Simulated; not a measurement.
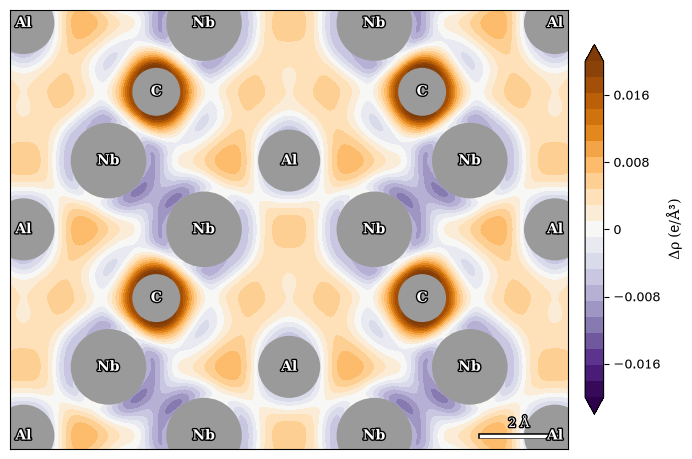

Nb2AlC: difference of two self-consistent densities at the same geometry, ρ(r2SCAN) − ρ(PBEsol), on the (110) plane of the conventional cell. Grey discs cover the cores, where the PAW densities can't be compared. Cores are masked to 0.8 Å (Al), 1.0 Å (Nb) and 0.6 Å (C).

Space group P6_3/mmc; not relaxed (largest force 0.5 eV/Å). The cell comes from a database of computed structures, not from a measurement.

Both runs: unnamed code, scalar-relativistic, plane waves and PAW, same cutoff, k-points and PAW files (made with PBE).

> What differs between the two levels of theory?

Against PBEsol, and outside the masked cores, the largest gain lies at the edge of the masked core of C, and the largest loss, 0.011 e/Å³, lies 1.1 Å from a niobium nucleus and 1.7 Å from a carbon one. Bader charges are Al −0.16, Nb +0.94 and C −1.72 e with PBEsol and Al −0.28, Nb +1.06 and C −1.84 e with r2SCAN. At this volume the pressure is −6 GPa with PBEsol and −2 GPa with r2SCAN.

Run times: 72 s (r2SCAN) and 63 s (base cell), on 2 threads of Arm Neoverse N1, on a shared host.
